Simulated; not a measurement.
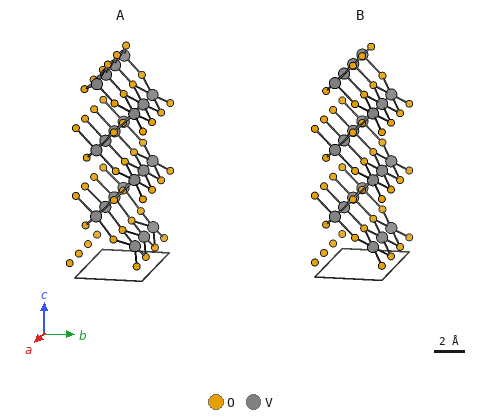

Two geometries of a slab of composition VO$_{2}$ (cut from the Pnnm phase), drawn at one scale. One is the start of a relaxation, the other its converged end. The picture is a ball-and-stick view of the 3 × 1 repeat of the cell, outlined in the plane, without the vacuum (origin shifted), seen slightly off an axis.

The calculation used an electronic-structure code, DFT PBE, scalar-relativistic, plane waves, PAW. Settings: plane-wave cutoff 420 eV; k-point mesh 12 × 8 × 1; occupations gaussian; smearing width 0.1 eV; collinear spin; dipole correction; atoms relaxed in a fixed cell; force threshold 0.02 eV/Å; at most 60 steps.

### Which one is relaxed?

Structure A is the relaxed one. Case: (0 0 1) slab, atoms relaxed. The slab is the (0 0 1) face of VO2. The energy falls by 1.656 eV per cell of the calculation in 7 accepted moves (8 points after the start). The largest force component goes from 4 to 0.0034 eV/Å. The line search rejected the trial step at point 7 of the run, counted from 0. The largest moves relative to the structure's centre, 0.36 Å, are those of O atoms. Largest moves by element: O 0.36 Å, V 0.15 Å. The cell stays as it was. Near-neighbour distances that change, for instance: O–V 1.945 → 1.745 Å, O–V 1.922 → 1.815 Å, O–V 1.922 → 2.017 Å, O–V 1.945 → 2.009 Å. Bond angles that change, for instance: O–V–O 180.0° → 156.1°, O–V–O 90.0° → 104.5°, O–V–O 180.0° → 171.5°.

Cost: the PBE relaxation behind this (18 atoms in its input) needed 25 min of wall time on 2 threads of Intel Xeon Platinum 8488C (Sapphire Rapids), with a peak memory of 1.9 GiB. Command: `dft run input.yaml --threads 2 --pin off --max-ram 5120MiB --backend cpu --events-out ev --progress --plain --runs-dir out`. The host was shared, so the time is rough. The program was a development build.
